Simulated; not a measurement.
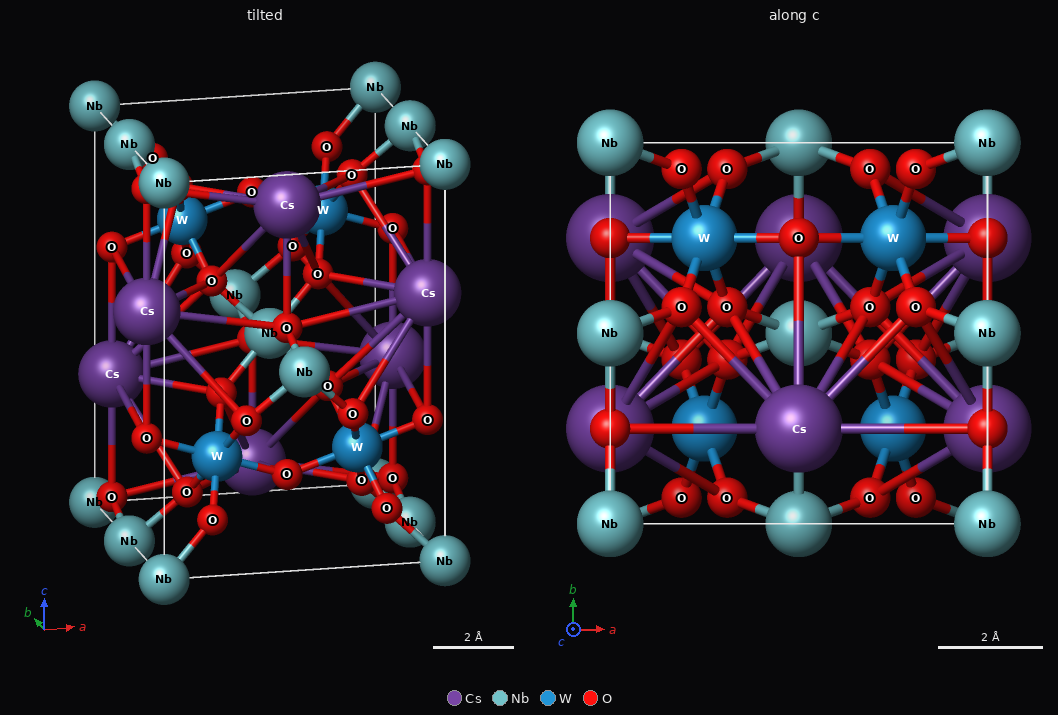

Crystal structure, ball-and-stick style, seen slightly off an axis and along the c axis. The edges of the conventional unit cell are marked.

CsNbWO6, space group Imma (No. 74), a = 7.311 Å, b = 7.384 Å, c = 10.416 Å, α = 90.00°, β = 90.00°, γ = 90.00°. Its origin is a structure listed in the Materials Project. Earlier steps of the study may have refined or changed the cell and positions. The program was used for an electronic-structure calculation on it.

This one geometry was computed with an electronic-structure code (DFT, plane waves, PAW) at five levels of theory: HSE06, PBE with spin-orbit coupling, PBE, r2SCAN and PBE0. It was relaxed beforehand with r2SCAN.

Question: Which level gives the highest pressure at this volume, and what does that say about its equilibrium volume?

Answer: Highest: PBE with spin-orbit coupling (3.9 GPa) and PBE (4.0 GPa), which points to the largest equilibrium volume. Lowest, with the smallest volume: HSE06 (-1.9 GPa) and PBE0 (-2.0 GPa). Levels within 0.5 GPa of each other can't be told apart.

Question: How does the band gap change with the level of theory?

Answer: PBE with spin-orbit coupling: a gap of 2.72 eV, indirect; PBE: a gap of 2.84 eV, indirect; r2SCAN: a gap of 3.14 eV, indirect; HSE06: a gap of 4.08 eV, indirect; PBE0: a gap of 4.83 eV, indirect.

Question: Collect the results in a table.

Answer:
| level | cutoff (eV) | k-mesh of the run's cell | gap (eV) | pressure (GPa) |
| --- | --- | --- | --- | --- |
| HSE06 | 420 | 4×4×4 | 4.08 | -1.9 |
| PBE with spin-orbit coupling | 420 | 6×6×6 | 2.72 | 3.9 |
| PBE | 420 | 6×6×6 | 2.84 | 4.0 |
| r2SCAN | 500 | 6×6×6 | 3.14 | 0.0 |
| PBE0 | 420 | 4×4×4 | 4.83 | -2.0 |

Gaps are taken on the k-mesh, the band path or extra points of each run.

Timing: 5 timed runs behind this (inputs of 18 atoms) needed 32 s to 4.9 min of wall time each (median 46 s), on one NVIDIA H100 GPU, with 4 threads of AMD EPYC 7R13 (Zen 3). Among them: r2SCAN single point, 43 s; PBE band structure, 46 s; PBE0 single point, 3.3 min; HSE06 single point, 4.9 min. Each time covers all that its run computed. The hosts were shared, and the program was a development build.
